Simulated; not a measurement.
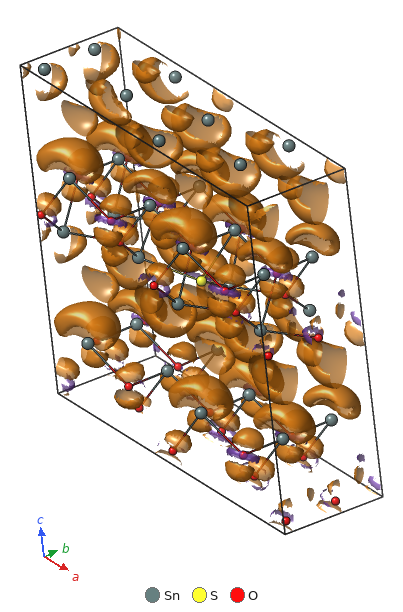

The picture shows: S on an oxygen site in SnO (64-site supercell, charge +1 at the neutral defect's positions). Change of density from the neutral defect, for each electron removed, positive where density is lost: orange surfaces at +0.002 and purple ones at −0.002 1/Å³, in the supercell (defect at the centre) seen slightly off an axis (the regions close to the nuclei are left out). Cores are masked to 0.9 Å (Sn), 0.7 Å (S) and 0.6 Å (O).

Host space group Pmn2_1; k mesh 1×1×1 (Γ alone, too coarse to place levels well against the band edges), Gaussian smearing of 0.05 eV; spin-polarised; the charge is compensated by a uniform background, with no correction for the cell's size. The S atom has relaxed 0.5 Å away from where it was put; distances are from its end position. The host cell comes from a database of computed structures, not from a measurement. The defect started at one place with small seeded moments; other sites and spin states weren't tried.

Theory: DFT PBE, scalar-relativistic, plane waves, PAW.

Core electrons are frozen (PAW), so the fields are smoothed inside the atomic spheres.

Does the defect hold the charge?

The map is the change of the whole density, so it holds the host's screening as well as the carrier: under 10 % of it stands above the even share that like atoms far from the site hold, and about 10 % lies on the four atoms within 2.6 Å of the site, out of 64.
- Shares are sums over atomic cells sized by the Bader volumes.
- Neither charge state keeps a moment in this calculation; in the one with an odd electron count both spins share partly filled bands, which isn't shown to be the ground state.
- The charged cell has no gap at its Fermi level and the moment changes by less than the charge: the charge is exchanged largely with partly filled bands or levels, so in this small cell it isn't a clean charge state of the defect, whatever the isolated defect does.

Run times: 110 s (charged defect), 6 s (perfect supercell) and 100 s (neutral defect), on 8 threads of Arm Neoverse V1, with other jobs on the host.
